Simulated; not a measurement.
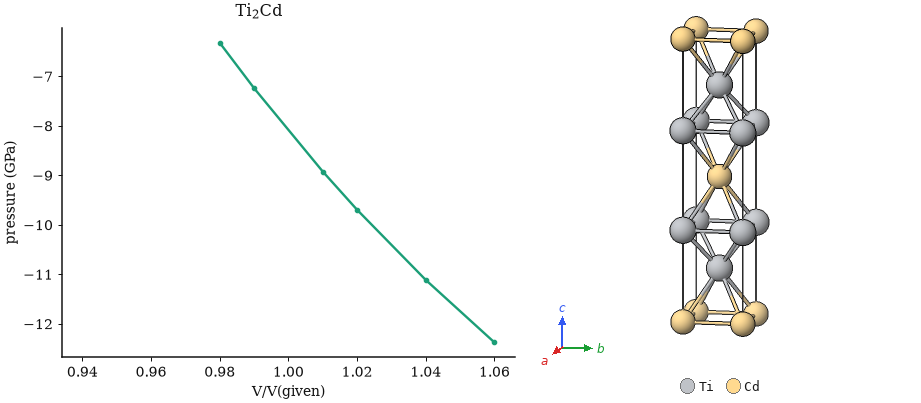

The figure shows the pressure against V/V(given) for Ti₂Cd, space group I4/mmm (No. 139). The conventional cell is drawn beside the plot.

Cell as given: a = 7.009 Å, b = 7.009 Å, c = 7.009 Å, α = 156.41°, β = 156.41°, γ = 33.60°; 3 atoms.

Calculation: periodic Kohn-Sham DFT of a crystal at fixed atoms, scaled to the stated factor times the given cell; pressure positive in compression. Level: LDA.

```csv
setting,value
method,all-electron PAW
relativity,scalar
k mesh,16×16×16
occupations,Fermi–Dirac
smearing width,0.08 eV
nucleus,Gaussian
```

V(given) is 18.36 Å³/atom.

The points at V/V(given) 0.94 and 0.96 are left out of the plot. What values does the calculation give there?

| V/V(given) | pressure (GPa) |
| --- | --- |
| 0.94 | −2.1 |
| 0.96 | −4.3 |

Keep in mind: field gradient without spin-orbit coupling on heavy atoms; no gap: field gradients move with the k mesh; the volumes run don't bracket the minimum of the energy, so any equilibrium value is extrapolated; the atomic fractions, and in a volume scan the shape, are frozen while scaling, which makes layered, chain and framework solids too stiff.

Time and hardware: 8 timed runs behind this (inputs of 3 atoms) needed 49 to 71 s of wall time each (median 58 s), on one thread of Arm Neoverse V1. Launch command: `dft run input.yaml --threads 1 --pin off --max-ram 4096MiB --backend cpu --events-out ev --progress --plain --runs-dir out`. The hosts were shared, so the times are rough. The program was a development build.
